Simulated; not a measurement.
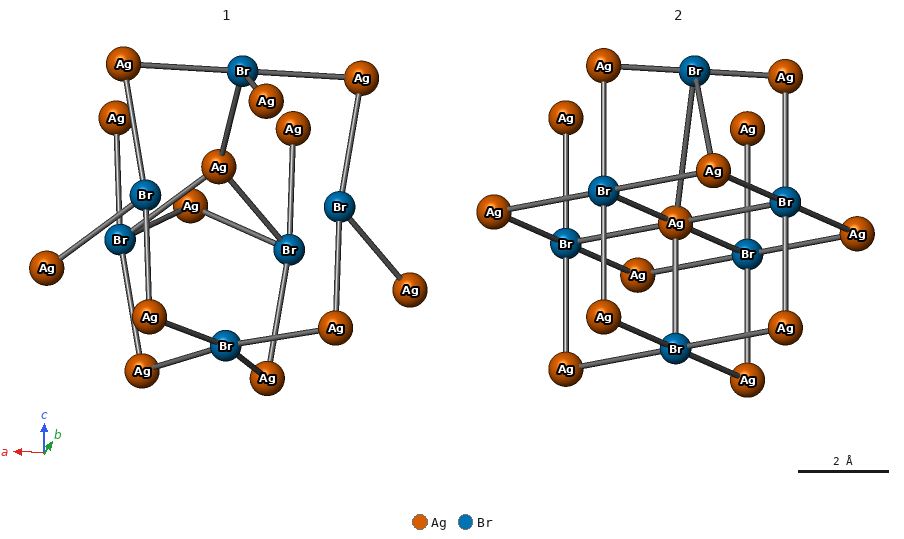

Two geometries of a defect cell of composition Ag₈Br₇ (started half-way along a vacancy jump, in the symmetry of that start), drawn at one scale. One is the start of a relaxation, the other its converged end. The picture is a ball-and-stick view of the atoms within 4.2 Å of the atom that moves most (axes of the conventional cell (2 times the calculation's cell) (origin shifted)), seen from a free direction. Lengths and directions refer to the drawn axes.

These are results of an electronic-structure code, DFT PBE, scalar-relativistic, plane waves, PAW, not measurements. Set-up: plane-wave cutoff 420 eV; k-point mesh 4 × 4 × 4; occupations gaussian; smearing width 0.05 eV; no spin polarisation; atoms relaxed in a fixed cell; force threshold 0.02 eV/Å; at most 60 steps.

Which one is relaxed?

Structure 1 is the relaxed one. Over 17 accepted moves (19 points after the start) the energy falls by 4.216 eV per cell of the calculation. Largest force component: 6 eV/Å at the start, 0.0051 eV/Å at the end. The line search rejected the trial step at point 5 of the run, counted from 0. 1 step only repeated the SCF at the same geometry. The forces were under the threshold at step 8 (counted from 0), but the run went on from there. The largest moves, 1.55 Å, are those of Ag atoms. By element the largest moves are Ag 1.55 Å, Br 0.23 Å. The lattice vectors keep their values. Some distances before and after: Ag–Br 2.921 → 4.444 Å, Ag–Ag 4.131 → 2.847 Å, Ag–Br 2.921 → 3.742 Å, Ag–Br 2.065 → 2.707 Å. Near contacts open: Ag–Br (2.92 → 4.44 Å). Among the angles between lasting bonds that change: Ag–Br–Ag 90.0° → 62.6°, Ag–Br–Ag 90.0° → 63.7°, Ag–Br–Ag 90.0° → 66.5°. The run took 6.4 min on 4 threads of Arm Neoverse V1 (shared host), peak memory 1.6 GiB.

Limits of the set-up: the cell has an odd number of electrons but was run without spin polarisation; the periodic images lie only 8.3 Å apart, so the values are limited by the cell's size.
